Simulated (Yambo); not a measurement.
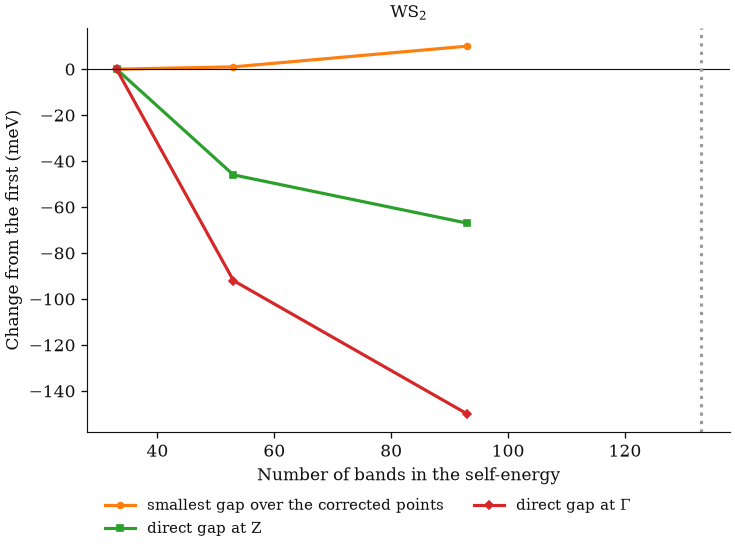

G0W0 gaps of WS2, space group R3m (No. 160), 3 atoms in the primitive cell (a = 3.158 Å, c = 18.490 Å (hexagonal axes)) as the number of bands in the self-energy is raised, all else fixed. In reduced coordinates of the cell that was run, Z is (0.5, 0.5, 0.5). Method: PBEsol, PseudoDojo 0.4.1 SR PBEsol standard, no spin polarisation, no spin-orbit coupling, 4×4×4 k mesh, 1007 eV cutoff, fixed occupations (Yambo).

| number of bands in the self-energy | smallest gap over the corrected points (eV) | direct gap at Z (eV) | direct gap at Γ (eV) |
| --- | --- | --- | --- |
| 33 | 1.817 | 2.875 | 4.201 |
| 53 | 1.818 | 2.829 | 4.109 |
| 93 | 1.827 | 2.808 | 4.051 |

Estimate the values at 133 (dotted line), and the limit.

Answer. Lines in 1/N (N being the number of bands in the self-energy) through the last three points give 1.827 eV for the smallest gap over the corrected points, 2.794 eV for the direct gap at Z and 4.024 eV for the direct gap at Γ. The run gives 1.829, 2.805 and 4.033 eV. The same form through the last three runs, this one included, points to 1.84, 2.79 and 3.98 eV in the limit of this setting.

The k mesh is coarse (spacing up to 0.58 Å⁻¹), so the values aren't converged. Spin-orbit coupling is left out, which matters for W. The settings that aren't varied aren't converged either.

Time and hardware: 4 timed runs behind this (inputs of 3 atoms) took 64 s to 3.6 min of wall time each, on one thread of Arm Neoverse V1. The hosts were shared, so the times are rough. The ground-state runs before Yambo's aren't counted.
